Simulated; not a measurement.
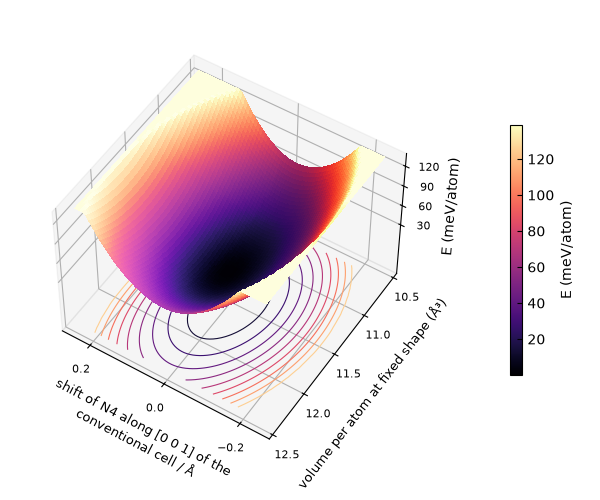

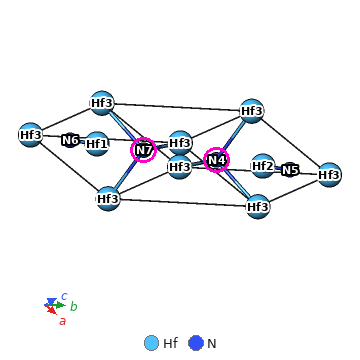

Energy landscape of Hf₃N₄ (R-3m, No. 166; 7 atoms in the cell). 
- The energy is mapped over a free internal coordinate and the cell.
- First axis: shift of N4 along [0 0 1] of the conventional cell, Cartesian (0 0 1), its symmetry partners moved as symmetry demands (measured in the relaxed cell). Second axis: volume per atom at fixed shape.
- Nothing is relaxed (all other coordinates fixed).
- Grid: 5 × 5 points.
- Points are written as (first, second).
- Energies are in meV/atom, from the lowest grid point.
- The band gap closes in part of the range.
- Theory: DFT LDA, scalar-relativistic, plane waves, PAW. Settings: cutoff 520 eV, k-mesh 9×9×9, gaussian smearing 0.05 eV, no spin polarisation.

In the figure: a relief with its contours projected below, the highest walls cut off. Between grid points the surface is interpolated. The second picture is the structure at the lowest point

Question: Summarise what can be read from the map.

Answer: The lowest grid point is at (0.00 Å, 11.50 Å³). No other kind of well shows on this grid. The highest grid point, (0.24 Å, 10.58 Å³), lies 284 meV/atom above the lowest. Round the minimum the valley is somewhat tilted: raising the first coordinate shifts the best value of volume per atom at fixed shape upwards (coupling k₁₂/√(k₁₁k₂₂) about −0.2).

The values on the grid:

| second ↓, first → | −0.24 | −0.12 | 0.00 | 0.12 | 0.24 |
| --- | --- | --- | --- | --- | --- |
| 12.42 | 200 | 98 | 54 | 75 | 165 |
| 11.96 | 158 | 55 | 14 | 44 | 148 |
| 11.50 | 141 | 37 | 0 | 39 | 157 |
| 11.04 | 153 | 48 | 16 | 66 | 200 |
| 10.58 | 202 | 97 | 70 | 131 | 284 |

Each point was launched as `dft run input.yaml --threads 2 --pin off --max-ram 4096MiB --backend cpu --events-out ev --progress --plain --runs-dir out`. Time for the 25 points that were run: 16 min on 2 threads of Arm Neoverse N1, on a shared host.

PAW datasets: the set soft_1.
